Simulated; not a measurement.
Si

```yaml
crystal:
  lattice:
    - [3.98457, 0.00000, 0.00000]
    - [-1.99229, 3.45074, 0.00000]
    - [0.00000, 0.00000, 6.07932]
  atoms:
    - { symbol: Si, position: [0.33333, 0.66667, 0.06301] }
    - { symbol: Si, position: [0.66667, 0.33333, 0.56301] }
    - { symbol: Si, position: [0.33333, 0.66667, 0.43699] }
    - { symbol: Si, position: [0.66667, 0.33333, 0.93699] }
```

Space group P6₃/mmc; a structure from a database of computed crystals, not necessarily the ambient phase; changed on purpose from its base cell (strain +0.040 along x and y, -0.040 along z, atoms carried along); not relaxed (largest force 0.9 eV/Å); computed pressure about −2 GPa in this cell.

These are results of DFT r2SCAN, scalar-relativistic, plane waves, PAW, not measurements.

In a PAW calculation such maps are meaningful between the atoms, not at the nuclei.

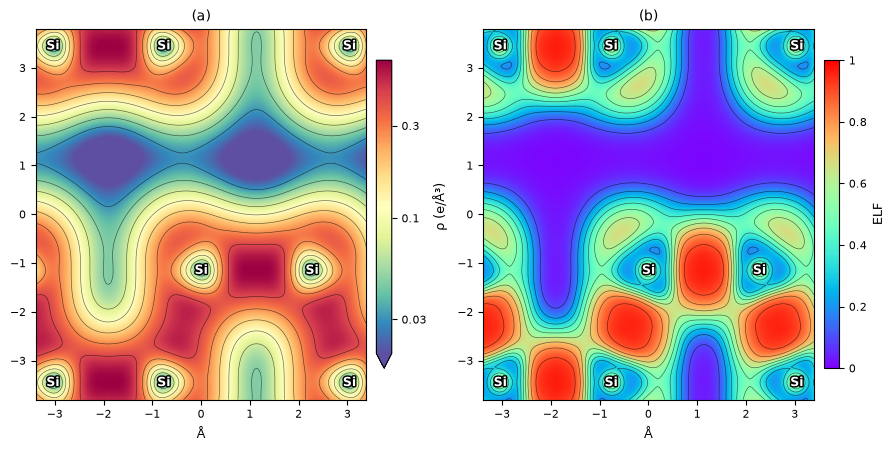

Figure 1. (a) valence charge density (pseudo); (b) electron localisation function on the (110) plane of the conventional cell.

Q: What does the map show?

A: The plane passes through Si nuclei.
Si–Si (2.27 Å): the density is about 0.65 e/Å³ at the midpoint; the ELF peaks at about 0.95 between the atoms: a covalent bond.
Si–Si (2.42 Å): ρ at the midpoint is about 0.53 e/Å³; the ELF peaks at about 0.95 between the atoms (a covalent bond).
Between the atoms the lowest density in this plane is 0.01 e/Å³.

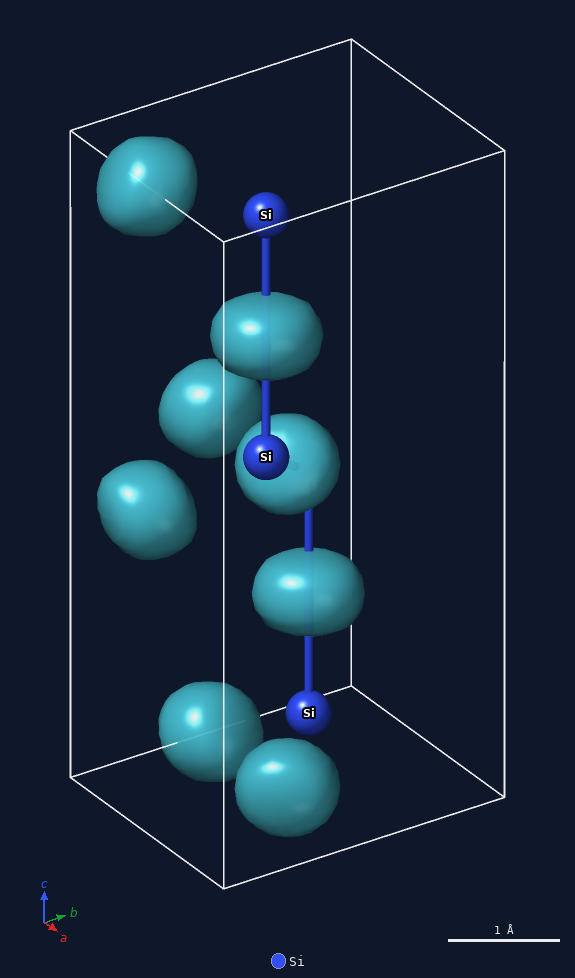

Figure 2. Isosurface of the electron localisation function at 0.9 (cyan), seen slightly off an axis. Only the valence region is drawn (cores and ρ < 0.01 e/Å³ removed). Sticks mark near contacts.

Q: Describe the localisation domains.

A: The ELF exceeds this value in eight regions between bonded Si–Si atoms (shared pairs), counted in one cell of 4 atoms. Regions shared between cells count once.

Q: Does the calculation give a band gap?

A: It is gapped, with a Kohn–Sham gap of 0.26 eV on the k-point mesh, an upper bound to the gap of this method.

Timing: the r2SCAN single point behind this (4 atoms in its input) took 10 s (wall time) on one thread of Intel Xeon at 2.7 GHz, with a peak memory of 0.56 GiB. Launch command: `dft run input.yaml --threads 1 --pin off --max-ram 2560MiB --backend cpu --events-out ev --progress --plain --runs-dir out`. The host was shared, and the program was a development build.
